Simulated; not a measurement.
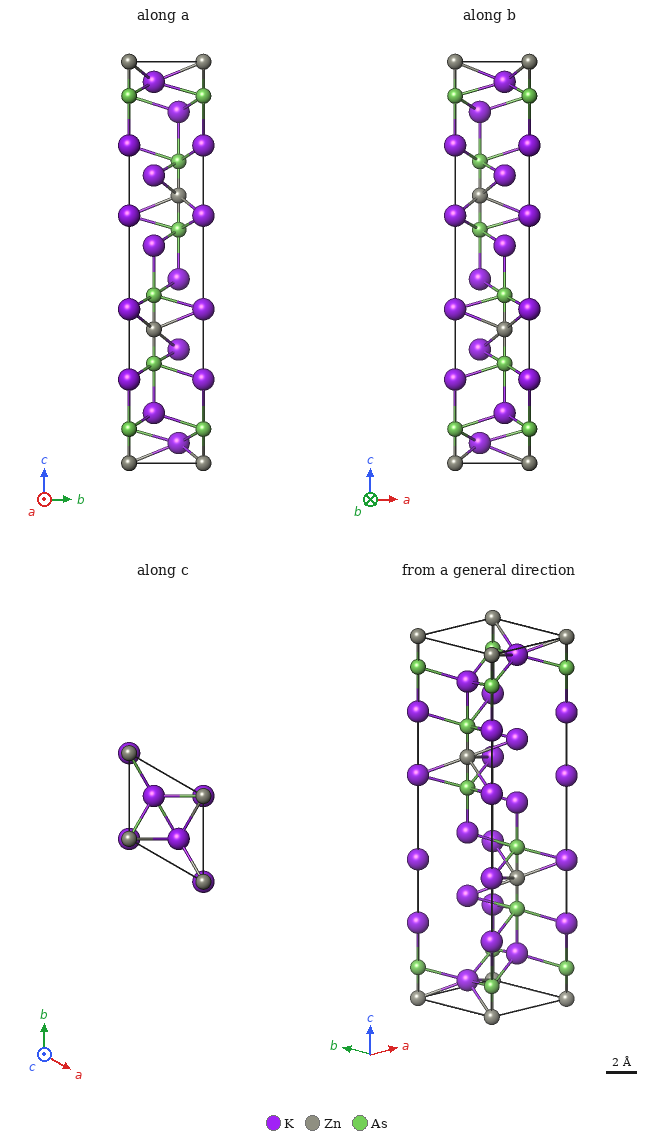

Shown here is a ball-and-stick view of the crystal, taken along the a axis, along the b axis, along the c axis and from a general direction. The frame is the conventional unit cell; atoms at its boundary are shown with their periodic copies.

Sticks mark As–K up to 4.19 Å, As–Zn up to 2.88 Å, K–Zn up to 3.88 Å (cut-off distances).

Question: Which compound is drawn?

Answer: K4ZnAs2. The cell holds 12 K, 3 Zn, 6 As, counting shared atoms by their share.

Question: Which of the Bravais lattices applies?

Answer: Rhombohedral (trigonal R) lattice; the crystal system is trigonal.

Question: In how many dimensions do the bonds extend?

Answer: With all bonds counted the structure is a three-dimensional framework. Leaving out the bonds to K, what remains is separate ZnAs2 groups.

The structure comes from a measured structure from the Crystallography Open Database. Earlier steps of the study may have refined or changed the cell and positions. The program was used for an electronic-structure calculation on it.
